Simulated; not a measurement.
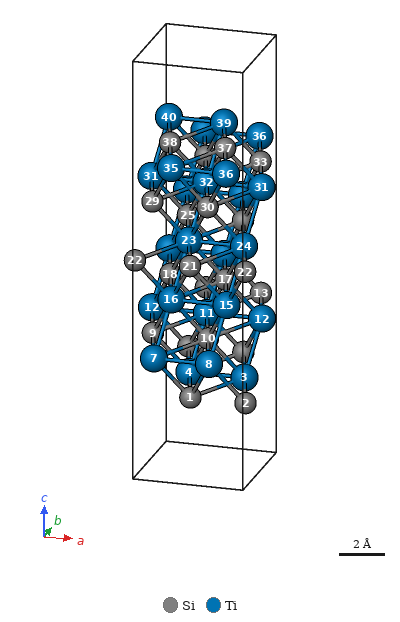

Figure 1. The structure (ball-and-stick view of the cell of the calculation, with the vacuum cut short, seen slightly off an axis; atoms are numbered from 1 in the order of the input). An atom can appear more than once, as a periodic image.

Run report: TiSi, single-point calculation (part 1 of 2)

System: TiSi (slab, 40 atoms in the cell).
Method: DFT PBE, scalar-relativistic, plane waves, PAW, no spin polarisation.

The structure derives from an entry of the Crystallography Open Database. It belongs to a series of runs on one base structure; here: (1 1 1) slab cut from the bulk. Figures and captions count atoms from 1; the log counts them from 0 in places.

**The program's output**
```
Warning: the atoms were moved onto the symmetric positions of the space group found under crystal.symmetry.tolerance 1.0e-5 (fractional; no operation is sought that the atoms, as they stand in a round, miss by more than twice it, and no atom is moved by as much as it), and the run uses the moved positions. Before a round's move an operation carried an atom to 9.08e-6 Å from where it should land, the largest such distance. Atom 10 (counting from 0) moved farthest, by 4.54e-6 Å; the longest move in fractions of the cell, of whichever atom, is 0.06 of the tolerance, in 1 round. To run the atoms as typed, lower crystal.symmetry.tolerance until the operations that they miss are no longer found, or set crystal.symmetry.detect: false (a key that needs symmetry detection or time reversal refuses this as the deck is read). The positions used, in the order of the run's atom list: position: [0.4377178396, 0.2846592559, 0.27473021835]; position: [0.9377178396, 0.2846592559, 0.27473021835]; position: [0.8437584475, 0.56346765985, 0.2984429882]; position: [0.3437584475, 0.56346765985, 0.2984429882]; position: [0.2497986601, 0.84227599085, 0.322155698]; position: [0.7497986601, 0.84227599085, 0.322155698]; position: [0.15583976755000004, 0.12108681429999998, 0.34586811005]; position: [0.6558397675500001, 0.12108681429999998, 0.34586811005]; position: [0.06188162605, 0.39989777644999996, 0.36958063620000003]; position: [0.56188162605, 0.39989777644999996, 0.36958063620000003]; position: [0.4679222339, 0.6787061804500001, 0.39329340605]; position: [0.9679222339, 0.6787061804500001, 0.39329340605]; position: [0.87396244655, 0.9575145114, 0.41700611585]; position: [0.37396244655, 0.9575145114, 0.41700611585]; position: [0.7800035540000001, 0.2363253349, 0.4407185279]; position: [0.280003554, 0.2363253349, 0.4407185279]; position: [0.6860454124500001, 0.515136297, 0.46443105405]; position: [0.18604541245000006, 0.515136297, 0.46443105405]; position: [0.09208602040000001, 0.79394470095, 0.48814382395]; position: [0.5920860204, 0.79394470095, 0.48814382395]; position: [0.49812623295, 0.07275303194999999, 0.5118565337000001]; position: [0.99812623295, 0.07275303194999999, 0.5118565337000001]; position: [0.40416734044999997, 0.35156385539999996, 0.53556894575]; position: [0.90416734045, 0.35156385539999996, 0.53556894575]; position: [0.31020919894999993, 0.6303748175, 0.5592814719]; position: [0.81020919895, 0.6303748175, 0.5592814719]; position: [0.7162498068, 0.9091832214500001, 0.58299424175]; position: [0.21624980680000003, 0.9091832214500001, 0.58299424175]; position: [0.12229001944999994, 0.18799155245, 0.6067069515500001]; position: [0.6222900194500001, 0.18799155245, 0.6067069515500001]; position: [0.028331126849999964, 0.46680237589999996, 0.6304193636]; position: [0.52833112685, 0.46680237589999996, 0.6304193636]; position: [0.93437298535, 0.74561333805, 0.65413188975]; position: [0.43437298534999996, 0.74561333805, 0.65413188975]; position: [0.34041359325000003, 0.02442174204999999, 0.67784465965]; position: [0.84041359325, 0.02442174204999999, 0.67784465965]; position: [0.74645380585, 0.303230073, 0.7015573694499999]; position: [0.24645380584999993, 0.303230073, 0.7015573694499999]; position: [0.6524949133, 0.5820408965, 0.72526978145]; position: [0.1524949133, 0.5820408965, 0.72526978145];
Engine: dft, x86_64-unknown-linux-gnu
Pseudopotentials: kind: paw
Pseudopotential: Si, paw, valence charge 4, recommended cutoff 420 eV (normal), Si.paw
Pseudopotential: Ti, paw, valence charge 12, recommended cutoff 420 eV (normal), Ti.paw
Functional definition: PBE
  parameter kappa = 0.804
  parameter beta = 0.06672455060314922
  exchange = pbe_x(kappa = kappa, mu = beta*pi^2/3)
  correlation = pbe_c(beta = beta)
Crystal: 40 atoms, lattice volume = 1232.872 Å³
Basis set: ecut = 420 eV, 24087 PW (Γ), exchange–correlation on 80×120×384 points (8 copies of the dense FFT grid, shifted against one another)
Bands: 200, of which v1, the nominal top of the filled ones, is band 160 counted from 1 (159 counted from 0)
Symmetry: 2 space group operations
Space group: P1 (ITA 1), of the structure as read, at distance tolerance 1.1e-4 Å
k-points: 18 of 35 (time reversal used)
Non-local potential: Si, projectors of the file, l = 0: 2, l = 1: 2, l = 2: 2
Non-local potential: Ti, projectors of the file, l = 0: 3, l = 1: 2, l = 2: 3, l = 3: 1
PAW form: soft (Blöchl's): semilocal exchange-correlation on the pseudo side does not see the compensation charge
PAW one-centre angular grid: Si, 110 points (default); XC on 64 Gauss nodes
PAW one-centre angular grid: Ti, 590 points (default); XC on 64 Gauss nodes
Initial density: superposition of atomic densities (neutral atoms: chi_scale 0, normalization atom), corrected by the library's trained network
Initial wavefunctions: pseudopotential atomic-orbital guess
Functional: x = pbe(κ = 0.804, μ = 0.2195149727645171), c = pbe(β = 0.06672455060314922)
SCF iter   1: F=—  HF=-62720.549894 eV  |F-HF|=—  |Δ(HF+E_count)|=         —  Δρ=4.79e-3  dr2=2.95e0  ethr=1.77e-3  p=0.194 e·Å  D=2.84e-2 V/Å  ΔV_dip=-0.78 eV  dr2_dipole=4.35e-1  V_vac-E_F(+/−)=3.67/4.45 eV  ⟨swp⟩=7.4  Hψ=17083  notcnv=0
efield: sawtooth ramp at fractional position 0.9800 (placed from the atoms, in the widest stretch of the axis that holds none; the zero of the levels goes with the place), width 0.0400; the density the first Hamiltonian is built on has a dipole p = 0.194 e·Å; the dipole correction subtracts the counter field D = 2.84e-2 V/Å, which shifts the + side's vacuum level by -0.78 eV against the − side's; the planar-averaged density in the ramp window peaks in size at 2.8e-5 e/Å³
preconditioner: auto → LDOS  [metal: Δε(μ)=0.011 eV  Ē_g=4.819 eV  σ=0.100 eV  W_gap=0.06  n_scr=190 (ndim 8)  ℏωp=13.4 eV  f_vac=0.450  D(μ)=29.19/eV (n_scr^D=176)  β→1.0]
SCF iter   2: F=—  HF=-62720.503396 eV  |F-HF|=—  |Δ(HF+E_count)|=   4.65e-2  Δρ=1.85e-3  dr2=2.05e-1  ethr=9.21e-4  p=0.119 e·Å  D=1.74e-2 V/Å  ΔV_dip=-0.48 eV  dr2_dipole=5.49e-2  V_vac-E_F(+/−)=3.63/4.10 eV  ⟨swp⟩=1.9  Hψ=4249  notcnv=0  defer=190
SCF iter   3: F=—  HF=-62720.497434 eV  |F-HF|=—  |Δ(HF+E_count)|=   5.96e-3  Δρ=4.16e-4  dr2=4.24e-3  ethr=6.41e-5  p=0.131 e·Å  D=1.92e-2 V/Å  ΔV_dip=-0.52 eV  dr2_dipole=4.34e-4  V_vac-E_F(+/−)=3.64/4.17 eV  ⟨swp⟩=2.0  Hψ=4146  notcnv=0  defer=190
SCF iter   4: F=—  HF=-62720.497449 eV  |F-HF|=—  |Δ(HF+E_count)|=   1.53e-5  Δρ=2.01e-4  dr2=1.59e-3  ethr=1.33e-6  p=0.132 e·Å  D=1.93e-2 V/Å  ΔV_dip=-0.53 eV  dr2_dipole=6.26e-4  V_vac-E_F(+/−)=3.63/4.16 eV  ⟨swp⟩=3.0  Hψ=5017  notcnv=0  defer=190
SCF iter   5: F=—  HF=-62720.497465 eV  |F-HF|=—  |Δ(HF+E_count)|=   1.61e-5  Δρ=6.05e-5  dr2=7.55e-5  ethr=4.97e-7  p=0.133 e·Å  D=1.95e-2 V/Å  ΔV_dip=-0.53 eV  dr2_dipole=2.81e-5  V_vac-E_F(+/−)=3.63/4.16 eV  ⟨swp⟩=2.0  Hψ=3656  notcnv=0  defer=190
SCF iter   6: F=—  HF=-62720.497475 eV  |F-HF|=—  |Δ(HF+E_count)|=   9.31e-6  Δρ=3.04e-5  dr2=6.04e-5  ethr=2.36e-8  p=0.134 e·Å  D=1.97e-2 V/Å  ΔV_dip=-0.54 eV  dr2_dipole=2.42e-5  V_vac-E_F(+/−)=3.62/4.16 eV  ⟨swp⟩=2.7  Hψ=6775  notcnv=0  defer=25
SCF iter   7: F=—  HF=-62720.497476 eV  |F-HF|=—  |Δ(HF+E_count)|=   1.27e-6  Δρ=1.06e-5  dr2=4.54e-6  ethr=1.89e-8  p=0.135 e·Å  D=1.98e-2 V/Å  ΔV_dip=-0.54 eV  dr2_dipole=2.08e-6  V_vac-E_F(+/−)=3.62/4.16 eV  ⟨swp⟩=1.9  Hψ=3564  notcnv=0  defer=25
SCF iter   8: F=—  HF=-62720.497476 eV  |F-HF|=—  |Δ(HF+E_count)|=   3.97e-7  Δρ=4.66e-6  dr2=6.44e-7  ethr=1.42e-9  p=0.135 e·Å  D=1.99e-2 V/Å  ΔV_dip=-0.54 eV  dr2_dipole=6.34e-8  V_vac-E_F(+/−)=3.62/4.16 eV  ⟨swp⟩=3.1  Hψ=6627  notcnv=0  defer=25
SCF iter   9: F=—  HF=-62720.497477 eV  |F-HF|=—  |Δ(HF+E_count)|=   1.41e-7  Δρ=2.24e-6  dr2=2.51e-7  ethr=3.13e-11  p=0.136 e·Å  D=1.99e-2 V/Å  ΔV_dip=-0.54 eV  dr2_dipole=3.56e-8  V_vac-E_F(+/−)=3.62/4.16 eV  ⟨swp⟩=27.1  Hψ=33871  notcnv=0
SCF iter  10: F=—  HF=-62720.497477 eV  |F-HF|=—  |Δ(HF+E_count)|=   4.43e-8  Δρ=1.46e-6  dr2=1.17e-7  ethr=3.13e-11  p=0.136 e·Å  D=1.99e-2 V/Å  ΔV_dip=-0.54 eV  dr2_dipole=3.29e-8  V_vac-E_F(+/−)=3.62/4.16 eV  ⟨swp⟩=11.2  Hψ=24265  notcnv=0
SCF iter  11: F=-62720.497477 eV  HF=-62720.497477 eV  |F-HF|=2.43e-8  |Δ(HF+E_count)|=   6.71e-9  Δρ=5.10e-7  dr2=2.05e-8  ethr=3.13e-11  p=0.136 e·Å  D=1.99e-2 V/Å  ΔV_dip=-0.54 eV  dr2_dipole=7.04e-9  V_vac-E_F(+/−)=3.62/4.16 eV  ⟨swp⟩=10.5  Hψ=22050  notcnv=0
SCF 1 converged in 11 iterations: F = -62720.497477 eV  dr2 = 2.05e-8
  greatest PAW one-centre occupation: 0.999 electrons in one spin orbital (limit 2), on the Ti atom at site 7 (counted from 0), in its partial waves of l = 0
```

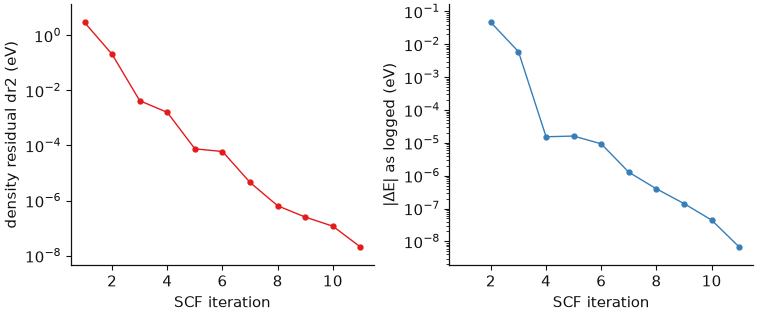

Figure 2. Convergence of the self-consistent field: density residual dr2 and size of the energy change against the SCF iteration. The residual falls at every step.

```
WARN: The output density's exchange-correlation potential varies sharply where the density is thin. Do not read a vacuum level from v_tot or v_xc, or from such a field of the output density. On a cell that repeats whose density bears no net charge and no dipole along the vacuum's axis use v_es (v_loc + v_h of the components); under efield.dipole_correction with no amplitude use v_es + v_field, which holds any external_charges[].barrier, or the levels of the report's work_function block, which leave it out; under a non-zero efield.amplitude the vacuum is tilted and has no level; on a cell that repeats and bears such a dipole with no correction it is tilted too, and efield.dipole_correction with no amplitude gives each side of its ramp a level where efield: is served; in a cell that repeats whose density bears a net charge (total_charge, or a fill off its count) it is curved and has none; of a slab under crystal.periodic whose density bears no net charge use v_es, which has a level on each side, short of where the two are joined; of another it falls or rises all the way out and has none; of a slab beside external_charges read slab_vacuum_level instead, which it has where they leave it neutral. The grid or the basis barely resolves most such structure, and the values can differ between equally converged runs; as a rule a tighter scf.convergence.dr2_threshold does not remove it. Where the density itself ripples (under the LDA too) a higher basis.ecutwfc lessens it. The files hold the spikes' plane waves up to the density's cutoff. Files: v_tot_of_output_density and the like, and their columns of v_z.tsv (output.write_potential); v_xc_of_output_density and the like, and their columns of v_comp_z.tsv (output.write_potential_components). Measured: with its Gaussian average of σ = 0.25 Å subtracted twice, the exchange-correlation potential is over 0.1 eV at 266 of the grid points where the equally averaged density (valence and model cores) is under 1e-3 e/Å³, and 0.394 eV at the most among them, at an averaged density of 3.8e-8 e/Å³. See output.write_potential in the manual, Limitations
SCF converged after 11 iterations
Free energy (F): -62720.497477 eV
Harris-Foulkes:  -62720.497477 eV  (|F-HF|=2.43e-8)
Internal energy: -62720.341765 eV  (E = F + TS)
E sigma→0 (E₀):  -62720.419621 eV
Entropy (-TS):   -0.155712 eV (-3.893 meV/atom)
Fermi energy:    4.340265 eV
Dipole field:    D = 0.019869 V/Å  (p = 0.135372 e·Å, saw-weighted, corrected)
Work function:   Φ+ = 3.6192 eV   Φ− = 4.1616 eV
Levels:          The Fermi level and band energies are counted from a zero that moves with the ramp; work functions are not
--- Per-component energies (eV) ---
  E_band       = -5433.087247
  E_kinetic    = 6294.695857
  E_local      = -276581.731829  (includes V_loc(G=0)·N_el)
  E_nonlocal   = 681.519435
  E_hartree    = 135526.680852
  E_xc         = -3072.813977
  E_vxc        = -3400.706036  (∫ρ·V_xc dr)
  E_paw        = -31213.164577  (= ΣΔE_a)
  E_vpaw       = -3479.211936  (= ΣTr[D̂ρ^β])
  E_aug_tail   = 0.002844  (compensation charges beyond the density's cutoff)
  E_efield     = 0.001345  (sawtooth field / dipole correction)
  E_vefield    = -1.026285  (∫n·V_field dr)
  E_ewald      = 105644.468285
  E_smearing   = -0.155712  (= −TS)
  E_closure    = 0.000000  (closes the sum)
  Σ components = -62720.497477   (vs F -62720.497477, Δ=0.00e0)
--- Forces (eV/Å), atoms counted from 1 ---
  atom   1  Si     0.71165269     0.56396264     0.90619561
  atom   2  Si     0.71165269     0.56396264     0.90619561
  atom   3  Ti    -0.23399407     0.03760370     0.37284582
  atom   4  Ti    -0.23399407     0.03760370     0.37284582
  atom   5  Si     0.36258062    -0.16295363    -0.29260559
  atom   6  Si     0.36258062    -0.16295363    -0.29260559
  atom   7  Ti    -0.61014481    -0.28558056    -0.82291453
  atom   8  Ti    -0.61014481    -0.28558056    -0.82291453
  atom   9  Si     0.01712903     0.11536207    -0.30375316
  atom  10  Si     0.01712903     0.11536207    -0.30375316
  atom  11  Ti    -0.23237920    -0.31296162     0.17562260
  atom  12  Ti    -0.23237920    -0.31296162     0.17562260
  atom  13  Si    -0.04353383    -0.02991188    -0.01171698
  atom  14  Si    -0.04353383    -0.02991188    -0.01171698
  atom  15  Ti     0.05941215     0.05709306    -0.02382989
  atom  16  Ti     0.05941215     0.05709306    -0.02382989
  atom  17  Si    -0.01035575     0.04232939    -0.01510622
  atom  18  Si    -0.01035575     0.04232939    -0.01510622
  atom  19  Ti     0.01188030    -0.00738856     0.00289903
  atom  20  Ti     0.01188030    -0.00738856     0.00289903
  atom  21  Si    -0.01692691    -0.01756503     0.04403904
  atom  22  Si    -0.01692691    -0.01756503     0.04403904
  atom  23  Ti    -0.04626620    -0.00745041    -0.03820277
  atom  24  Ti    -0.04626620    -0.00745041    -0.03820277
  atom  25  Si     0.07478871    -0.00132950     0.04936320
  atom  26  Si     0.07478871    -0.00132950     0.04936320
  atom  27  Ti    -0.03156991     0.00347333    -0.03074875
  atom  28  Ti    -0.03156991     0.00347333    -0.03074875
  atom  29  Si    -0.00579366    -0.12564655     0.15331303
  atom  30  Si    -0.00579366    -0.12564655     0.15331303
  atom  31  Ti     0.25007290     0.20489849     0.12046694
  atom  32  Ti     0.25007290     0.20489849     0.12046694
  atom  33  Si    -0.10150662     0.02836483     0.47317920
  atom  34  Si    -0.10150662     0.02836483     0.47317920
  atom  35  Ti     0.27782104     0.17989848    -0.24312042
  atom  36  Ti     0.27782104     0.17989848    -0.24312042
  atom  37  Si    -0.44439119    -0.00063187     0.49926796
  atom  38  Si    -0.44439119    -0.00063187     0.49926796
  atom  39  Ti     0.01152333    -0.28155085    -1.01513571
  atom  40  Ti     0.01152333    -0.28155085    -1.01513571
  max |Σ_I F_I| component: 1.17e-4 eV/Å
--- Stress (GPa, compression-positive) ---
       -1.173734      -0.572907      -0.581508
       -0.572907      -2.248890      -0.423838
       -0.581508      -0.423838      -1.017306
  P = ⅓ Tr σ = -1.4800 GPa (-14.800 kbar)
--- Band table (eV; the first three rows and the last of 18) ---
```

The PBE single point behind this (40 atoms in its input) needed 2.3 min of wall time on 4 threads of Intel Xeon 6975P-C (Granite Rapids), with a peak memory of 6.1 GiB. The command was `dft run input.yaml --threads 4 --pin off --max-ram 10240MiB --backend cpu --events-out ev --progress --plain --runs-dir out`. The host was shared, so the time is rough. The program was a development build.
